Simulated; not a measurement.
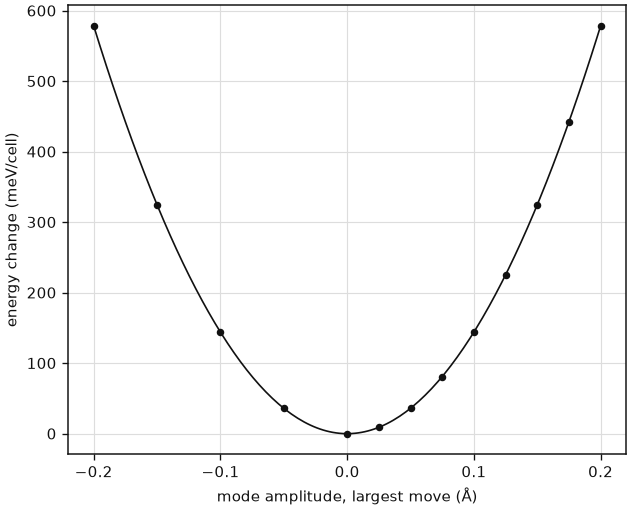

The plot gives the computed energy change against mode amplitude for ZrS₂, space group P-3m1 (No. 164).

The given structure:
```yaml
crystal:
  lattice:
    - [3.63502, 0.00000, 0.00000]
    - [-1.81751, 3.14802, 0.00000]
    - [0.00000, 0.00000, 11.44549]
  atoms:
    - { symbol: Zr, position: [0.00000, 0.00000, 0.00000] }
    - { symbol: Zr, position: [0.00000, 0.00000, 0.50000] }
    - { symbol: S, position: [0.33333, 0.66667, 0.12762] }
    - { symbol: S, position: [0.33333, 0.66667, 0.62762] }
    - { symbol: S, position: [0.66667, 0.33333, 0.37238] }
    - { symbol: S, position: [0.66667, 0.33333, 0.87238] }
```

Displacement pattern for amplitude 1 (x, y, z for each atom, in the order of the cell):
| atom | x | y | z |
| --- | --- | --- | --- |
| Zr1 | 0.00 | 0.00 | 0.00 |
| Zr2 | 0.00 | 0.00 | 0.00 |
| S3 | 0.00 | −1.00 | 0.00 |
| S4 | 0.00 | 1.00 | 0.00 |
| S5 | 0.00 | −1.00 | 0.00 |
| S6 | 0.00 | 1.00 | 0.00 |

Method: a normal mode of the cell frozen into a crystal at growing amplitude, by plane-wave density functional theory with PAW datasets, free energies less that of the undisturbed cell, pressure positive in compression; scalar-relativistic. Level: PBE with D3(BJ), no spin polarisation.

wave cutoff 420 eV; k mesh 12×12×4; occupations Gaussian; smearing width 0.05 eV; k shift (0, 0, 0) (mesh steps); start relaxed.

The points at mode amplitude −0.15, −0.05, 0.1 and 0.2 follow from computed ones by symmetry.

From this curve and the settings, what does the calculation give for the force along the mode, pressure and gap on the k mesh at the same points?

The force along the mode falls from 5.8 eV/Å at mode amplitude −0.200 Å to −5.8 eV/Å at 0.200 Å, and changes sign near 0.000 Å. The pressure goes from 1.830 GPa at mode amplitude −0.200 Å to 1.830 GPa at 0.200 Å, not monotonically, with a low of −0.034 GPa at 0.000 Å. The gap on the k mesh stays open and runs from 0.311 eV at mode amplitude −0.200 Å to 0.311 eV at 0.200 Å, with its largest value, 0.662 eV, at 0.000 Å.

```
mode amplitude, largest move (Å)  force along the mode (eV/Å)  pressure (GPa)  gap on the k mesh (eV)
                          -0.200                          5.8           1.830                   0.311
                          -0.150                          4.3           1.015                   0.435
                          -0.100                          2.9           0.432                   0.544
                          -0.050                          1.4           0.083                   0.627
                           0.000                          0.0          -0.034                   0.662
                           0.025                         -0.7          -0.005                   0.652
                           0.050                         -1.4           0.083                   0.627
                           0.075                         -2.2           0.229                   0.589
                           0.100                         -2.9           0.432                   0.544
                           0.125                         -3.6           0.694                   0.492
                           0.150                         -4.3           1.015                   0.435
                           0.175                         -5.1           1.393                   0.375
                           0.200                         -5.8           1.830                   0.311
```

Run times: 9 of the runs behind this (PBE+D3(BJ) single point; inputs of 6 atoms) took 8.1 to 19 s of wall time each (median 16 s), on 2 threads of AMD EPYC 7R43 (Zen 3). Launch command: `dft run input.yaml --threads 2 --pin off --max-ram 5120MiB --backend cpu --events-out ev --progress --plain --runs-dir out`. The hosts were shared with other jobs. The program was a development build.
